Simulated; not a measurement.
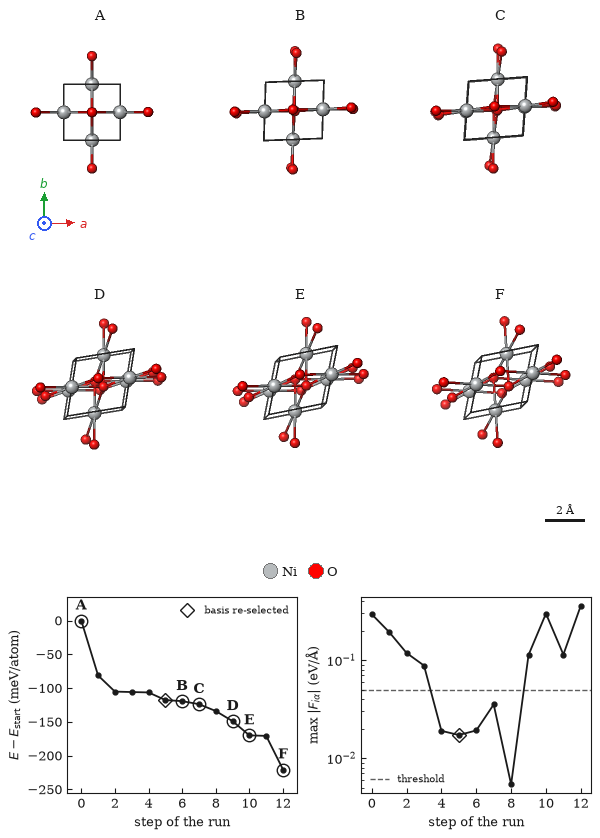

Frames of a relaxation of a crystal of NiO (a generated structure, set up in C2/c) (coarse preliminary run), marked on the history of the run. The picture is a ball-and-stick view of the cell of the calculation, seen along the c axis.

Case: Cu → Ni on all its sites, cell and atoms relaxed.

The calculation used DFT PBE+U, scalar-relativistic, plane waves, PAW.

Input file:
```yaml
crystal:
  lattice:
    - [2.0449394942, -2.0371352444, 0.043042865]
    - [2.0449394942, 2.0371352444, 0.043042865]
    - [-0.1124291807, 0.0, 5.0382597664]
  atoms:
    - { symbol: Ni, position: [0.5, 0.0, 0.5], spin: 1.21 }
    - { symbol: Ni, position: [0.0, 0.5, 0.0], spin: 1.21 }
    - { symbol: O, position: [0.5003472819, 0.4996527181, 0.25], spin: -0.16 }
    - { symbol: O, position: [0.4996527181, 0.5003472819, 0.75], spin: -0.16 }
basis:
  ecutwfc: 420
kpoints:
  mp_grid: { grid: [8, 8, 4] }
hamiltonian:
  xc: pbe
  hubbard: { sites: [{ species: Ni, l: d, u_eff: 6.2 }] }
scf:
  occupations: { method: gaussian, width: 0.1 }
output:
  forces: true
  stress: true
  eigenvalues: true
  populations: true
magnetization:
  spin_polarized: true
relax:
  adjacent_minimum: "off"
  f_tol: 0.05
  max_steps: 60
  cell: { stress_tol: 0.5 }
```

Launched with:
```bash
dft run input.yaml --threads 2 --pin off --max-ram 5120MiB --backend cpu --events-out ev --progress --plain --runs-dir out
```

Q: Describe the path.

A: The run was cut off at its time limit before the relaxation converged, so the last structure is only a point on the way. The largest moves relative to the cell, 0.43 Å, are those of O3 and O4. O4 goes along [1 −1 0]. Ni stays in place. The volume changes by +2.0 %, with a = b 2.887 → 2.971 Å (+2.9 %), c 5.040 → 5.338 Å (+5.9 %), α 90.1° → 81.7°, β 90.1° → 81.7°, γ 89.8° → 67.5°. Near-neighbour distances that change, for instance: Ni1–O3 1.916 → 2.077 Å, Ni1–O3 (another image) 1.916 → 2.008 Å. Bond angles that change, for instance: Ni1–O3–Ni2 115.7° → 157.4°, Ni1–O3–Ni2 115.5° → 100.4°, Ni1–O3–Ni2 115.9° → 105.6°. Within 0.06 Å the space group is P4_2/mmc at the start and C2/c at the end; at a tighter tolerance it can be lower. After 11 accepted moves (12 points after the start) the energy has fallen by 220 meV per atom. Largest force component: 0.29 eV/Å at the start, 0.36 eV/Å at the end. The pressure goes from 25.75 to −5.64 GPa. The SCF was repeated once at an unchanged geometry on a basis and grid sized afresh for the cell, which shifted the energy by 11.3 meV per atom at most. The program noted that the starting moments weren't kept. Cost: 5.4 min on 2 threads of Intel(R) Xeon(R) Platinum 8488C (Sapphire Rapids) (shared host), peak memory 0.88 GiB. Energy changes below include the shifts from bases selected anew. From step 0 to 6: O atoms move most (0.06 Å), volume +14.3 %, energy −119 meV per atom. From step 6 to 7: O atoms move most (0.06 Å), volume +0.6 %, energy −4.5 meV per atom. From step 7 to 9: O atoms move most (0.14 Å), volume −3.8 %, energy −25.2 meV per atom. From step 9 to 10: O atoms move most (0.08 Å), volume −3.5 %, energy −21.0 meV per atom. From step 10 to 12: O atoms move most (0.12 Å), volume −4.4 %, energy −50.6 meV per atom.
